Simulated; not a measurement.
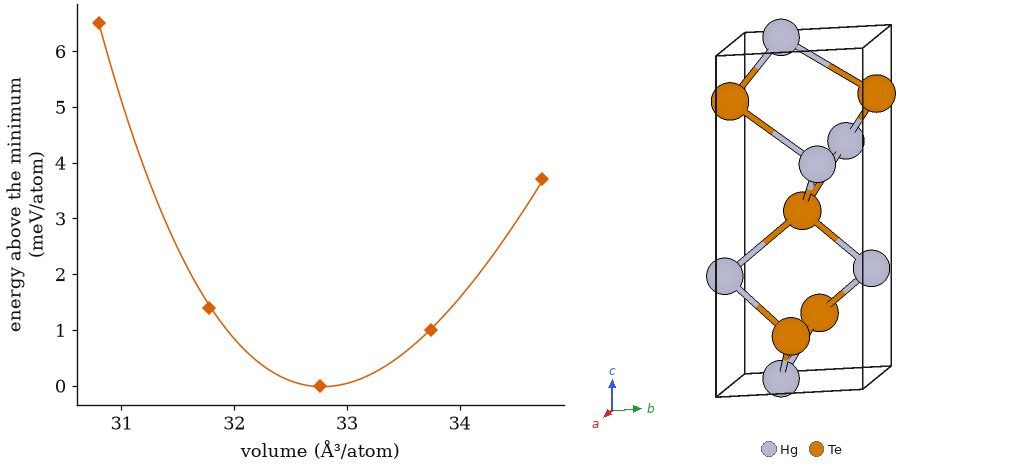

How it was computed, with an electronic-structure code: third-order Birch-Murnaghan fit to density functional energies at scaled volumes of the given relaxed cell, shape and atoms relaxed at each volume (as far as symmetry leaves them free); energies count from the fitted minimum; plane waves with PAW datasets, Γ-centred k mesh. Level: r2SCAN, no spin polarisation.

- wave cutoff: 500 eV
- k mesh: 6×6×4
- occupations: Gaussian
- smearing width: 0.02 eV

Cell as given: a = 4.675 Å, b = 4.675 Å, c = 10.386 Å, α = 90.00°, β = 90.00°, γ = 120.00°; 6 atoms.

Caption: Energy above the minimum against volume for HgTe, space group P3_121 (No. 152). The conventional cell is drawn beside the plot.

A third-order Birch–Murnaghan fit gives V0 = 32.78 Å³/atom, B0 = 13.3 GPa. The energy above the minimum is 6.5 meV/atom at volume 30.798 Å³/atom and 3.7 meV/atom at 34.730 Å³/atom; the lowest computed point is at volume 32.764 Å³/atom (0.0 meV/atom).

Limits of the calculation: pressure derivative unusual.

Timing: 5 of the runs behind this (inputs of 6 atoms) took 2 to 3 min of wall time each (median 2.2 min), on one thread of Intel Xeon 6975P-C (Granite Rapids). The hosts were shared with other jobs. The program was a development build.
